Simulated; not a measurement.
## Electronic structure of Zn$_{15}$CuS$_{16}$ (cell with a defect) in real space

Input

```
crystal:
  lattice:
    - [3.8473145217, -6.6637442243, 0.0]
    - [-3.8473145217, -6.6637442243, 0.0]
    - [0.0, -4.4424961495, -12.5932149963]
  atoms:
    - { symbol: Cu, position: [0.0833633735, 0.0833633735, 0.2499098794], spin: 2.0 }
    - { symbol: Zn, position: [0.5833633735, 0.0833633735, 0.2499098794] }
    - { symbol: Zn, position: [0.0833633735, 0.5833633735, 0.2499098794] }
    - { symbol: Zn, position: [0.5833633735, 0.5833633735, 0.2499098794] }
    - { symbol: Zn, position: [0.4999002279, 0.4999002279, 0.0002993162] }
    - { symbol: Zn, position: [0.9999002279, 0.4999002279, 0.0002993162] }
    - { symbol: Zn, position: [0.4999002279, 0.9999002279, 0.0002993162] }
    - { symbol: Zn, position: [0.9999002279, 0.9999002279, 0.0002993162] }
    - { symbol: Zn, position: [0.9165618804, 0.9165618804, 0.7503143589] }
    - { symbol: Zn, position: [0.4165618804, 0.9165618804, 0.7503143589] }
    - { symbol: Zn, position: [0.9165618804, 0.4165618804, 0.7503143589] }
    - { symbol: Zn, position: [0.4165618804, 0.4165618804, 0.7503143589] }
    - { symbol: Zn, position: [0.6666935613, 0.6666935613, 0.4999193161] }
    - { symbol: Zn, position: [0.1666935613, 0.6666935613, 0.4999193161] }
    - { symbol: Zn, position: [0.6666935613, 0.1666935613, 0.4999193161] }
    - { symbol: Zn, position: [0.1666935613, 0.1666935613, 0.4999193161] }
    - { symbol: S, position: [0.8540665216, 0.8540665216, 0.9378004351] }
    - { symbol: S, position: [0.3540665216, 0.8540665216, 0.9378004351] }
    - { symbol: S, position: [0.8540665216, 0.3540665216, 0.9378004351] }
    - { symbol: S, position: [0.3540665216, 0.3540665216, 0.9378004351] }
    - { symbol: S, position: [0.6041828202, 0.6041828202, 0.6874515393] }
    - { symbol: S, position: [0.1041828202, 0.6041828202, 0.6874515393] }
    - { symbol: S, position: [0.6041828202, 0.1041828202, 0.6874515393] }
    - { symbol: S, position: [0.1041828202, 0.1041828202, 0.6874515393] }
    - { symbol: S, position: [0.0209575889, 0.0209575889, 0.4371272332] }
    - { symbol: S, position: [0.5209575889, 0.0209575889, 0.4371272332] }
    - { symbol: S, position: [0.0209575889, 0.5209575889, 0.4371272332] }
    - { symbol: S, position: [0.5209575889, 0.5209575889, 0.4371272332] }
    - { symbol: S, position: [0.4375070261, 0.4375070261, 0.1874789217] }
    - { symbol: S, position: [0.9375070261, 0.4375070261, 0.1874789217] }
    - { symbol: S, position: [0.4375070261, 0.9375070261, 0.1874789217] }
    - { symbol: S, position: [0.9375070261, 0.9375070261, 0.1874789217] }
  host:
    lattice:
      - [1.9236572608, 1.1106240374, 12.5932149963]
      - [-1.9236572608, 1.1106240374, 12.5932149963]
      - [0.0, -2.2212480747, 12.5932149963]
    atoms:
      - { symbol: Zn, position: [0.5833633735, 0.5833633735, 0.5833633735] }
      - { symbol: Zn, position: [0.9999002279, 0.9999002279, 0.9999002279] }
      - { symbol: Zn, position: [0.4165618804, 0.4165618804, 0.4165618804] }
      - { symbol: Zn, position: [0.1666935613, 0.1666935613, 0.1666935613] }
      - { symbol: S, position: [0.3540665216, 0.3540665216, 0.3540665216] }
      - { symbol: S, position: [0.1041828202, 0.1041828202, 0.1041828202] }
      - { symbol: S, position: [0.5209575889, 0.5209575889, 0.5209575889] }
      - { symbol: S, position: [0.9375070261, 0.9375070261, 0.9375070261] }
basis:
  ecutwfc: 420
  xc_grid: 2
kpoints:
  mp_grid: { grid: [2, 2, 2], shift: [0.0, 0.0, 0.0] }
hamiltonian:
  xc: pbe
scf:
  occupations: { method: gaussian, width: 0.01 }
output:
  forces: true
  stress: false
  eigenvalues: true
  populations: true
  charged_corrections: { defect_position: [0.08336337, 0.08336337, 0.24990988] }
  write_density: true
  write_potential: true
  elf: true
  volumetric_format: npy
magnetization:
  spin_polarized: true
relax:
  adjacent_minimum: "off"
  f_tol: 0.025
  max_steps: 45
```

Run with:

```sh
dft run input.yaml --threads 4 --pin off --max-ram 10240MiB --backend cpu --events-out ev --progress --plain --runs-dir out
```

The fields are those of the run's last geometry, not of the input's.

The program warned that a starting moment wasn't kept; spin-polarised, but the moments vanished.

These are results of an electronic-structure code, DFT PBE, scalar-relativistic, plane waves, PAW, not measurements.

Core electrons are frozen (PAW), and the valence fields are smoothed inside the atomic spheres.

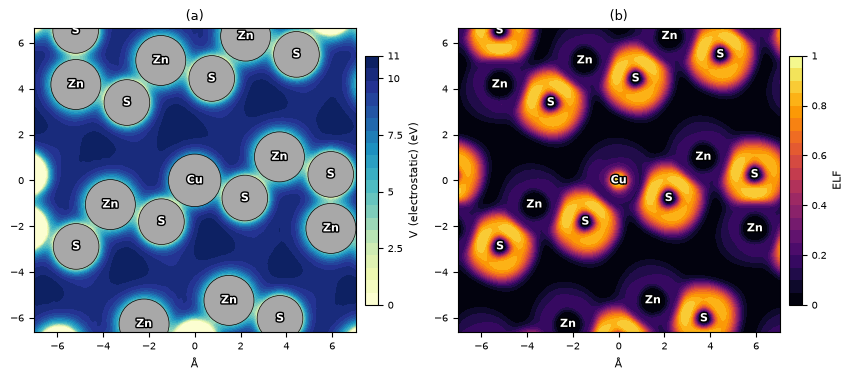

Figure 1. (a) electrostatic potential energy of an electron; (b) electron localisation function on the (11̄0) plane of the calculation cell. Grey discs cover the atomic cores in the potential map.

> What does the map show?

The plane passes through Cu, Zn and S nuclei. Cu–S (2.32 Å): the ELF peaks at about 0.90 in the valence shell of S, 0.8 Å from its nucleus, and is about 0.45 at the midpoint. Zn–S (2.36 Å): the ELF peaks at about 0.90 in the valence shell of S, 0.9 Å from its nucleus, and is about 0.55 at the midpoint. The features right at Cu lie inside the PAW spheres, where the map follows smoothed inner orbitals and isn't to be read closely. Outside the cores the potential energy rises away from the atoms and is highest about 2.1 Å from the nearest atoms; its zero is arbitrary.

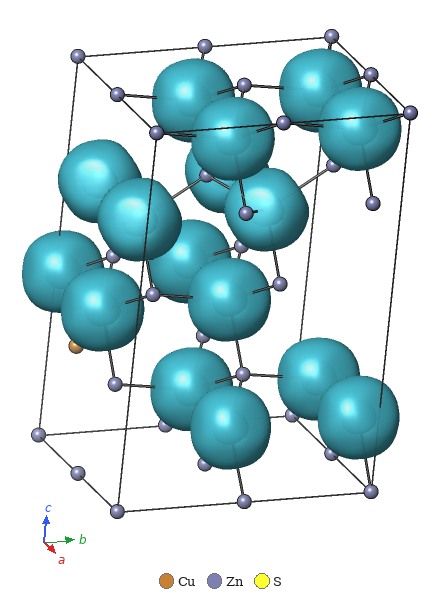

Figure 2. Isosurface of the electron localisation function at 0.65 (cyan), seen slightly off an axis. Only the valence region is drawn (cores and ρ < 0.01 e/Å³ removed). Sticks mark near contacts.

> Identify the bonds, lone pairs and shells in this picture.

The ELF exceeds this value in 16 regions wrapped around S (the valence shell of each), counted in one cell of 32 atoms. Regions shared between cells count once.


 Zn–S (2.35 Å): the ELF peaks at about 0.90 in the valence shell of S, 0.8 Å from its nucleus, and is about 0.55 at the midpoint.

> Does the calculation make it a metal, or give it a gap?

It has no gap at the Fermi level in this calculation.

Run time: the PBE relaxation behind this (32 atoms in its input) took 92 s (wall time) on 4 threads of Intel Xeon Platinum 8259CL (Skylake/Cascade Lake), with a peak memory of 2.8 GiB. The machine was shared with other jobs. The program was a development build.
